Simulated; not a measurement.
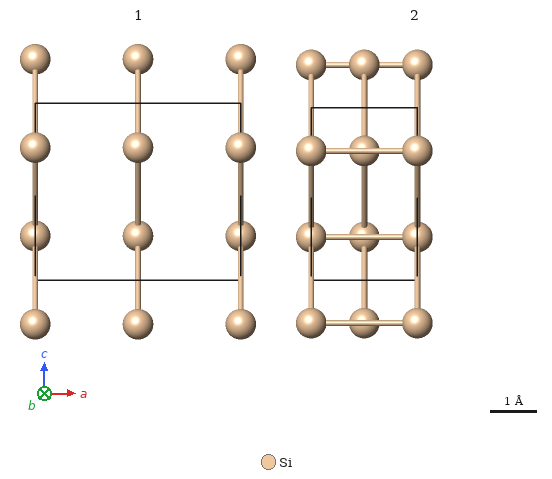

Two geometries of crystalline Si (set up in Cmcm) (coarse preliminary run), drawn at one scale. One is the start of a relaxation, the other its converged end. Style: ball-and-stick. Shown: the conventional cell (2 times the calculation's cell), along the b axis. Lengths and directions refer to the drawn axes.

All numbers below come from DFT PBE, scalar-relativistic, plane waves, PAW. Set-up: plane-wave cutoff 420 eV; k-point mesh 4 × 4 × 6; occupations gaussian; smearing width 0.1 eV; no spin polarisation; cell and atoms relaxed; force threshold 0.0325 eV/Å; at most 70 steps.

Which one is relaxed?

Structure 2 is the relaxed one. Case: 2 of 2 Ca taken out, relaxed. Over 15 accepted moves (17 points after the start) the energy falls by 1243 meV per atom. Largest force component: 2 eV/Å at the start, 0.0071 eV/Å at the end. Pressure: −4.29 GPa at the start and 0.00 GPa at the end. The line search rejected the trial step at point 11 of the run, counted from 0. The SCF was repeated once at an unchanged geometry on a basis and grid sized afresh for the cell, which shifted the energy by 0.2 meV per atom at most. The largest moves relative to the cell, 0.27 Å, are those of Si atoms. The drawn cell changes as follows: a 4.540 → 2.345 Å (−48.3 %), b 10.742 → 8.460 Å (−21.2 %), c 3.901 → 3.802 Å (−2.5 %); the volume changes by −60.4 %. Some distances before and after: Si–Si 4.540 → 2.345 Å, Si–Si 2.451 → 2.561 Å. Bond angles that change, for instance: Si–Si–Si 105.5° → 95.9°. The space group stays Cmcm (No. 63).

Cost: a run of the PBE cell relaxation behind this (2 atoms in its input) needed 33 s of wall time on 2 threads of Intel Xeon Platinum 8259CL (Skylake/Cascade Lake), with a peak memory of 0.44 GiB. Launch command: `dft run input.yaml --threads 2 --pin off --max-ram 5120MiB --backend cpu --events-out ev --progress --plain --runs-dir out`. The host was shared, so the time is rough. The program was a development build.
